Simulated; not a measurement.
# Ta2O5: 6 runs along one coordinate

System: Ta2O5 (I-42m, 7 atoms in the cell).
Method: DFT PBEsol, scalar-relativistic, plane waves, PAW, no spin polarisation.

The 6 runs differ only in the geometry, by a shift of atoms along one path in a fixed cell. The shift s is measured from run 4: O7 moves along the Cartesian direction (−0.26, −0.26, 0.93), and O4, O5 and O6 with it in fixed proportion. The structure derives from a Materials Project entry.

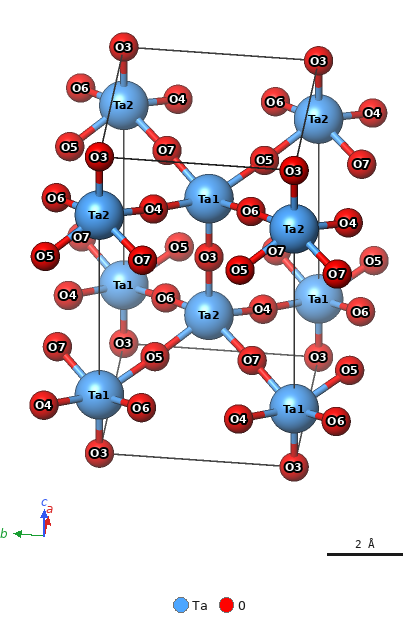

Figure 1. The structure of run 4 (ball-and-stick view of the cell 2 times as large as that of the calculation, set on its symmetry axes, seen at an oblique angle; bonded neighbours outside the cell are drawn too; atoms are numbered from 1 in the order of the input). An atom can appear more than once, as a periodic image.

## Input of run 4
```yaml
crystal:
  lattice:
    - [-2.6203668213, 2.6203668213, 4.7914432318]
    - [2.6203668213, -2.6203668213, 4.7914432318]
    - [2.6203668213, 2.6203668213, -4.7914432318]
  atoms:
    - { symbol: Ta, position: [0.1966381826, 0.1966381826, 0.0] }
    - { symbol: Ta, position: [0.8033618174, 0.8033618174, 0.0] }
    - { symbol: O, position: [0.0, 0.0, 0.0] }
    - { symbol: O, position: [0.4969245514, -0.0095365152, 0.0] }
    - { symbol: O, position: [-0.0095365152, 0.4969245514, 0.0] }
    - { symbol: O, position: [0.0095365152, 0.0095365152, 0.5064610666] }
    - { symbol: O, position: [0.5030754486, 0.5030754486, 0.4935389334] }
basis:
  ecutwfc: 420
kpoints:
  mp_grid: { grid: [8, 8, 8] }
hamiltonian:
  xc: pbesol
scf:
  occupations: { method: gaussian, width: 0.05 }
output:
  forces: true
  stress: true
  eigenvalues: true
```

Command:
```bash
dft run input.yaml --threads 2 --pin off --max-ram 5120MiB --backend cpu --events-out ev --progress --plain --runs-dir out
```

Run 2 differs from it as follows:
```diff
-    - { symbol: O, position: [0.4969245514, -0.0095365152, 0.0] }
-    - { symbol: O, position: [-0.0095365152, 0.4969245514, 0.0] }
-    - { symbol: O, position: [0.0095365152, 0.0095365152, 0.5064610666] }
-    - { symbol: O, position: [0.5030754486, 0.5030754486, 0.4935389334] }
+    - { symbol: O, position: [0.5061508971, 0.0190730304, 0.0] }
+    - { symbol: O, position: [0.0190730304, 0.5061508971, 0.0] }
+    - { symbol: O, position: [-0.0190730304, -0.0190730304, 0.4870778667] }
+    - { symbol: O, position: [0.4938491029, 0.4938491029, 0.5129221333] }
```

## Results, with one run withheld

```tsv
run	shift s of O7 (Å)	free energy per atom, from the lowest run given (meV)	pressure (GPa)	gap on the mesh (eV)	force along the path (eV/Å)
1	−0.3250	0.00	−3.43	1.90	−0.651
2	−0.1950	?	?	?	?
3	−0.0325	22.61	−0.06	1.64	0.240
4	0.0000	20.97	−0.23	1.66	0.461
5	0.0325	18.39	−0.52	1.68	0.645
6	0.0975	11.24	−1.41	1.75	0.853
```

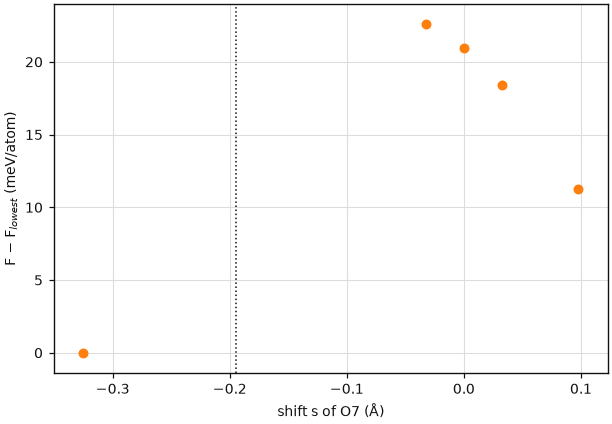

Figure 2. Free energy per atom of the runs given; the dotted line marks run 2.

What should run 2 give?

A cubic polynomial in the coordinate, fitted to the 5 runs given, misses them by at most 0.05 meV per atom. With x = s + 0.0455, it reads F = 23.101 − 31.066 x − 377.86 x² + 103.74 x³ (meV per atom). At run 2 it gives 18.95 meV per atom, and the run itself gives 15.06. The slope of the fit gives a force −dF/ds of −0.622 eV/Å along the path (summed over the atoms that move), and the printed forces give −0.780 eV/Å. The fit has no minimum inside this range. The gap on the mesh lies between 1.64 eV (run 3) and 1.90 eV (run 1); run 2 has 1.71 eV. These are gaps of this functional on this mesh, which can miss the band edges; they aren't the measured gap.

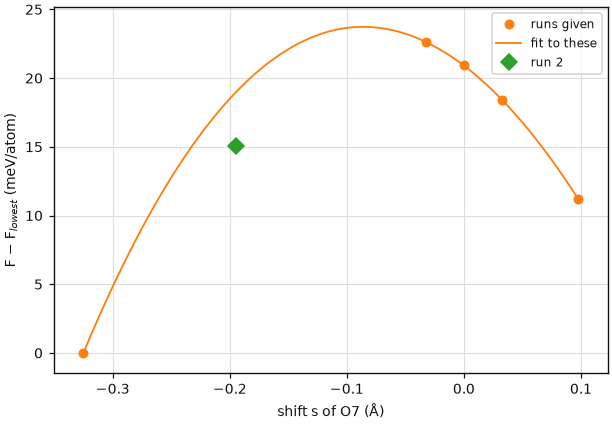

Figure 3. The fit and the withheld run.

## Output, shortened to warnings, some set-up lines, iterations and results (run 2)
```
Basis set: ecut = 420 eV, 2553 PW (Γ), exchange–correlation on 90×90×90 points (8 copies of the dense FFT grid, shifted against one another)
Symmetry: 8 space group operations
k-points: 59 of 512 (time reversal used)
Initial density: superposition of atomic densities (neutral atoms: chi_scale 0, normalization atom), corrected by the library's trained network
[...]
SCF iter   1: F=—  HF=-22423.633531 eV  |F-HF|=—  |Δ(HF+E_count)|=         —  Δρ=1.43e-2  dr2=2.25e-1  ethr=1.77e-3  ⟨swp⟩=5.8  Hψ=8666  notcnv=0
SCF iter   2: F=—  HF=-22423.592855 eV  |F-HF|=—  |Δ(HF+E_count)|=   4.07e-2  Δρ=4.93e-3  dr2=2.33e-2  ethr=4.03e-4  ⟨swp⟩=2.0  Hψ=3807  notcnv=0  defer=129
SCF iter   3: F=—  HF=-22423.588758 eV  |F-HF|=—  |Δ(HF+E_count)|=   4.10e-3  Δρ=1.51e-3  dr2=1.66e-3  ethr=4.16e-5  ⟨swp⟩=2.0  Hψ=3064  notcnv=0  defer=70
SCF iter   4: F=—  HF=-22423.591048 eV  |F-HF|=—  |Δ(HF+E_count)|=   2.29e-3  Δρ=3.29e-4  dr2=2.28e-4  ethr=2.97e-6  ⟨swp⟩=2.2  Hψ=3246  notcnv=0  defer=70
SCF iter   5: F=—  HF=-22423.591336 eV  |F-HF|=—  |Δ(HF+E_count)|=   2.88e-4  Δρ=3.15e-4  dr2=1.35e-4  ethr=4.07e-7  ⟨swp⟩=2.0  Hψ=3034  notcnv=0  defer=70
SCF iter   6: F=—  HF=-22423.591406 eV  |F-HF|=—  |Δ(HF+E_count)|=   6.98e-5  Δρ=9.83e-5  dr2=1.69e-5  ethr=2.40e-7  ⟨swp⟩=2.0  Hψ=3045  notcnv=0  defer=70
SCF iter   7: F=—  HF=-22423.591585 eV  |F-HF|=—  |Δ(HF+E_count)|=   1.79e-4  Δρ=2.57e-5  dr2=1.27e-6  ethr=3.02e-8  ⟨swp⟩=2.0  Hψ=2712  notcnv=0  defer=70
SCF iter   8: F=-22423.591586 eV  HF=-22423.591586 eV  |F-HF|=6.45e-9  |Δ(HF+E_count)|=   1.48e-6  Δρ=7.52e-6  dr2=8.47e-8  ethr=1.79e-10  ⟨swp⟩=8.1  Hψ=9922  notcnv=0
SCF 1 converged in 8 iterations: F = -22423.591586 eV  dr2 = 8.47e-8
SCF converged after 8 iterations
Free energy (F): -22423.591586 eV
Harris-Foulkes:  -22423.591586 eV  (|F-HF|=6.45e-9)
Internal energy: -22423.591586 eV  (E = F + TS)
E sigma→0 (E₀):  -22423.591586 eV
Fermi energy:    5.076826 eV
--- Per-component energies (eV) ---
  E_band       = -736.115925
  E_kinetic    = 1595.693173
  E_local      = -5707.934247  (includes V_loc(G=0)·N_el)
  E_nonlocal   = 277.476456
  E_hartree    = 2188.018791
  E_xc         = -792.063328
  E_vxc        = -866.542352  (∫ρ·V_xc dr)
  E_paw        = -17308.496187  (= ΣΔE_a)
  E_vpaw       = -410.854531  (= ΣTr[D̂ρ^β])
  E_aug_tail   = 0.012573  (compensation charges beyond the density's cutoff)
  E_ewald      = -2676.902550
  E_core_change = 0.603732  (= ΣΔE_core)
  E_smearing   = -0.000000  (= −TS)
  E_closure    = -0.000000  (closes the sum)
  Σ components = -22423.591586   (vs F -22423.591586, Δ=0.00e0)
--- Forces (eV/Å), atoms counted from 1 ---
  atom   1  Ta    -0.00000000    -0.00000000     0.23829644
  atom   2  Ta    -0.00000000     0.00000000    -0.23829644
  atom   3  O     -0.00000000    -0.00000000    -0.00000000
  atom   4  O      0.05833813    -0.05833813     0.17693793
  atom   5  O     -0.05833813     0.05833813     0.17693793
  atom   6  O     -0.05833813    -0.05833813    -0.17693793
  atom   7  O      0.05833813     0.05833813    -0.17693793
  max |Σ_I F_I| component: 2.78e-17 eV/Å
--- Stress (GPa, compression-positive) ---
       -1.344643      -0.000000       0.000000
        0.000000      -1.344643       0.000000
       -0.000000       0.000000      -0.060995
  P = ⅓ Tr σ = -0.9168 GPa (-9.168 kbar)
```

Notes: Spin–orbit coupling is left out, which matters for Ta.

Cost: 6 timed runs behind this (PBEsol single point; inputs of 7 atoms) needed 12 s of wall time each, on 2 threads of Arm Neoverse V2. The hosts were shared with other jobs. The program was a development build.
